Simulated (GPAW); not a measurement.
# GaSb (Immm) in GPAW: single point with r2SCAN

Aim: the single point of GaSb with r2SCAN.

All numbers are computed with GPAW 26.7.0; they aren't measurements. Logs are shortened: lines on timing, memory, paths and dates and some standing lists are left out, and cuts for length are marked. The log counts tension as positive stress, the text compression.

### 1 The structure

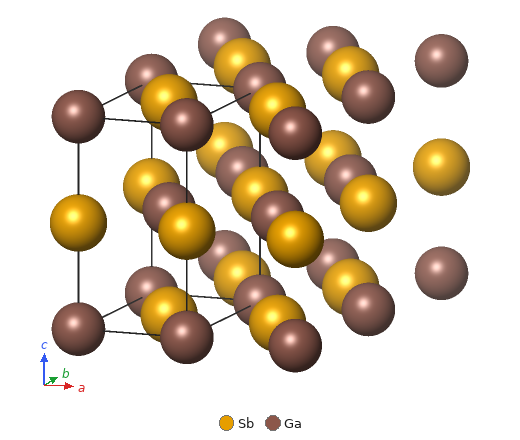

The structure, seen slightly off an axis (antimony amber, gallium brown).

Measurements of this composition are mostly on another form, of space group No. 216.

### 2 Single point, r2SCAN

Input file run.py:

```python
from ase.dft.bandgap import bandgap
from ase.io import read, write
from ase.units import GPa
from gpaw import GPAW, PW

atoms = read('POSCAR')

calc = GPAW(mode=PW(400),
            xc='MGGA_X_R2SCAN+MGGA_C_R2SCAN',
            kpts={'size': (8, 8, 8), 'gamma': True},
            occupations={'name': 'fermi-dirac', 'width': 0.05},
            nbands=18,
            maxiter=120,
            txt='gpaw.txt')
atoms.calc = calc
energy = atoms.get_potential_energy()
forces = atoms.get_forces()
stress = atoms.get_stress()
calc.write('gs.gpw')
write('result.traj', atoms)
print(f'Energy: {energy:.6f} eV')
print('Forces (eV/A):')
print(forces.round(4))
print('Stress (GPa):', (stress / GPa).round(3))
print('Fermi level:', round(calc.get_fermi_level(), 4), 'eV')
print(f'Gap: {bandgap(calc)[0]:.4f} eV, direct: {bandgap(calc, direct=True)[0]:.4f} eV')
```

Input file POSCAR:

```
GaSb
1.0
   -1.5559010000      2.6750030000      2.8933130000
    1.5559010000     -2.6750030000      2.8933130000
    1.5559010000      2.6750030000     -2.8933130000
Sb Ga
1 1
Direct
    0.5000000000      0.5000000000      0.0000000000
    0.0000000000      0.0000000000      0.0000000000
```

Potentials or basis: GPAW PAW data sets (gpaw-data 1.2.1), pw.

Run with:

```console
$ OMP_NUM_THREADS=1 python run.py
```

gpaw.txt:

```text
__  _  _
 | _ |_)|_||  |
 |__||  | ||/\| - 26.7.0

Input parameters:
  mode=PW(ecut=400.0),
  kpts=MonkhorstPack(size=(8, 8, 8), gamma=True),
  maxiter=120,
  nbands=18,
  occupations=Occupations(name='fermi-dirac', width=0.05),
  xc=XC(name='MGGA_X_R2SCAN+MGGA_C_R2SCAN')

Diagonalizing LCAO Hamiltonian
Converting LCAO to pw mode

       Sb

       Ga

Atoms  # Å, Bohr magnetons
|   | symbol |        x |        y |        z |    initial magnetic moments |
|---|--------|----------|----------|----------|-----------------------------|
| 0 |     Sb | 0.000000 | 0.000000 | 2.893313 | ( 0.0000,  0.0000,  0.0000) |
| 1 |     Ga | 0.000000 | 0.000000 | 0.000000 | ( 0.0000,  0.0000,  0.0000) |

Unit cell  # Å
| periodic |         x |         y |         z |  lengths |     angles |
|----------|-----------|-----------|-----------|----------|------------|
|      yes | -1.555901 |  2.675003 |  2.893313 | 4.236476 | 136.906161 |
|      yes |  1.555901 | -2.675003 |  2.893313 | 4.236476 | 101.689814 |
|      yes |  1.555901 |  2.675003 | -2.893313 | 4.236476 |  93.850369 |

Number of symmetries: 8
Symmetry operations  # r_c * U_cc + t_c -> r_c
|   | kind |            matrix            |
|---|------|------------------------------|
| 0 |  σ   |  1, 1, 1,  0, 0,-1,  0,-1, 0 |
| 1 |  E   |  1, 0, 0,  0, 1, 0,  0, 0, 1 |
| 2 |  C2  |  0, 1, 0,  1, 0, 0, -1,-1,-1 |
| 3 |  C2  |  0, 0, 1, -1,-1,-1,  1, 0, 0 |
| 4 |  σ   |  0, 0,-1,  1, 1, 1, -1, 0, 0 |
| 5 |  σ   |  0,-1, 0, -1, 0, 0,  1, 1, 1 |
| 6 |  i   | -1, 0, 0,  0,-1, 0,  0, 0,-1 |
| 7 |  C2  | -1,-1,-1,  0, 0, 1,  0, 1, 0 |

BZ-sampling:
  Number of BZ points: 512
  Number of IBZ points: 95

  Monkhorst-Pack size: [8, 8, 8]
  Monkhorst-Pack shift: [0.0625, 0.0625, 0.0625]

K-points  # in reciprocal-cell coordinates
|     |                                coordinates |     weight |
|-----|--------------------------------------------|------------|
|   0 | (  0.00000000,   0.00000000,   0.00000000) | 0.00195312 |
|   1 | (  0.12500000,  -0.12500000,  -0.12500000) | 0.00390625 |
|   2 | (  0.12500000,  -0.12500000,   0.00000000) | 0.00781250 |
|   3 | (  0.12500000,  -0.12500000,   0.12500000) | 0.00390625 |
|   4 | (  0.12500000,   0.00000000,  -0.12500000) | 0.00781250 |
|   5 | (  0.12500000,   0.00000000,   0.00000000) | 0.00781250 |
|   6 | (  0.12500000,   0.12500000,  -0.12500000) | 0.00390625 |
|   7 | (  0.25000000,  -0.25000000,  -0.25000000) | 0.00390625 |
|   8 | (  0.25000000,  -0.25000000,  -0.12500000) | 0.00781250 |
|   9 | (  0.25000000,  -0.25000000,   0.00000000) | 0.00781250 |
| ... |                                            |            |
|  94 | (  0.50000000,   0.50000000,   0.50000000) | 0.00195312 |

Plane wave coefficients: 894
Cutoff: 400.0 eV

Spin-components: 1 (collinear spins)
Bands:           18
Projectors:      11
Spin-degeneracy: 2
Datatype:        complex128

Parallelization:
  kpt:    1
  domain: 1
  band:   1

Density:
  Valence electrons: 18.0
  Components: 1
  Grid points: [20 20 20]
  Charge: 0.0  # |e|

Potential:
  Grid points: [20 20 20]

species:
  Sb:
    name:    Antimony
    Z:       51.0
    valence: 15
    core:    36
    charge:  0.0  # [|e|]
    compensation charges:
      type: gauss
      rc: 0.36  # [Å]
      lmax: 2
    cutoffs:
      filter: 2.23  # [Å]
      core: 2.23  # [Å]
    projectors
    | kind |    occ | energy [eV] | rcut [Å] |
    |------|--------|-------------|----------|
    |   5s |  2.000 |     -12.815 |    1.154 |
    |   5p |  3.000 |      -4.830 |    1.233 |
    |   4d | 10.000 |     -33.514 |    1.196 |
    |    s |        |      14.396 |    1.154 |
    |    p |        |      22.381 |    1.233 |
    |    d |        |      -6.303 |    1.196 |

    Using partial waves for Sb as LCAO basis

  Ga:
    name:    Gallium
    Z:       31.0
    valence: 3
    core:    28
    charge:  0.0  # [|e|]
    compensation charges:
      type: gauss
      rc: 0.37  # [Å]
      lmax: 2
    cutoffs:
      filter: 2.06  # [Å]
      core: 4.17  # [Å]
    projectors
    | kind |    occ | energy [eV] | rcut [Å] |
    |------|--------|-------------|----------|
    |   4s |  2.000 |      -8.945 |    1.164 |
    |   4p |  1.000 |      -2.580 |    1.164 |
    |    s |        |      18.266 |    1.164 |
    |    p |        |      24.631 |    1.164 |
    |    d |        |       0.000 |    1.164 |

    Using partial waves for Ga as LCAO basis

Reference energy: -229166.229777  # eV

eigensolver:
  PPCG
  Converge bands: occupied
  niter=2

density mixing:
  MSR1-Mixer
  Pratt-step length: 0.05
  Maximum mixing coefficient: 0.75
  Old densities: 10
  SVD Regularization: 0.005
  Good broyden scale: 1.0
  Trust region scale: 1.0
  Backstep threshold: 4.0
  History deletion threshold: 6.0
  Fourier metric: weight=20.0, sigma=0.015

occupation numbers:
  Fermi-Dirac:
    width: 0.0500  # eV

poisson solver:
  ecut: 3200.0  # eV

xc functional:
  name: MGGA_X_R2SCAN+MGGA_C_R2SCAN with 2 nearest neighbor stencil

convergence criteria:
- Maximum [total energy] change in last 3 cyles: 0.0005 eV / valence electron
- Maximum integral of absolute [dens]ity change: 0.0001 electrons / valence electron
- Maximum integral of absolute [eigenst]ate change: 4e-08 eV^2 / valence electron
maximum number of iterations: 120

SCF iterations
|iter     | |      energy | eigst |  dens |
|---------|-|-------------|-------|-------|
|iter:   1| |  -30.882922 | +0.08 |       |
|iter:   2| |  -29.171367 | -1.28 | -1.59 |
|iter:   3| |-84391.779408 | +4.35 | -1.54 |
|iter:   4| |  -23.705146 | +2.28 | +1.58 |
|iter:   5| |  -29.169288 | +0.66 | -1.11 |
|iter:   6| |  -29.222611 | -0.79 | -1.81 |
|iter:   7| |  -29.222289 | -2.82 | -2.05 |
|iter:   8| |  -29.225668c| -2.98 | -2.22 |
|iter:   9| |  -29.225269c| -4.11 | -2.44 |
|iter:  10| |  -29.225215c| -4.53 | -2.63 |
|iter:  11| |  -29.225124c| -5.25 | -2.76 |
|iter:  12| |  -29.225104c| -5.45 | -3.01 |
|iter:  13| |  -29.225096c| -5.80 | -3.27 |
|iter:  14| |  -29.225094c| -6.14 | -3.67 |
|iter:  15| |  -29.225094c| -7.95c| -4.63c|

Converged in 15 steps
Energy contributions relative to reference atoms: (reference = -229166.229777)

Energy contributions:
  Kinetic:           8.849809
  Coulomb:          -7.637394
  Zero:              0.079852
  External:          0.000000
  Xc:              -30.514013
  Entropy:          -0.006696
  Spinorbit:         0.000000
  ----------------------------
  Free energy:     -29.228442
  Extrapolated:    -29.225094

dipole moment: (-9.590699, -16.488934, 2.951046)  # |e|*Ang

Fermi level: 6.429
Eigenvalues  # (at kpt = [0.000, 0.000, 0.000])
| band index |      eig [eV] | occ [0-2] |
|------------|---------------|-----------|
|          0 |       -23.329 |     2.000 |
|          1 |       -23.200 |     2.000 |
|          2 |       -23.187 |     2.000 |
|          3 |       -23.185 |     2.000 |
|          4 |       -23.179 |     2.000 |
|          5 |        -5.991 |     2.000 |
[... 10 lines left out ...]
|         16 |        19.053 |     0.000 |
|         17 |        19.156 |     0.000 |

No gap
No difference between direct/indirect transitions

Forces  # eV/Ang
|        x |       y |        z |
|----------|---------|----------|
| -0.00000 | 0.00000 | -0.00000 |  # Sb   0
| -0.00000 | 0.00000 |  0.00000 |  # Ga   1

Stress tensor  # eV/Ang^3
|         x |         y |        z |
|-----------|-----------|----------|
|  0.009225 | -0.000000 | 0.000000 |
| -0.000000 |  0.034446 | 0.000000 |
|  0.000000 |  0.000000 | 0.041694 |

# Writing to gs.gpw (mode='')
```

Wall time 1.9 min (1 thread of Intel Xeon Platinum 8259CL at 2.50GHz (Skylake/Cascade Lake), shared host); peak memory 0.3 GiB.

The run converged, but some of its settings lie outside the range that counts as converged, so its numbers aren't taken as properties of the crystal.

Results:

```
Free energy            : -29.2284 eV
Pressure               : -4.6 GPa
Band gap on the k mesh : none (metal or under the smearing width)
```

Caveat: the cutoff is short for stress and forces, so pressures can be off by a GPa or more; the PAW data sets were made with another functional, which shifts forces and pressure a little.
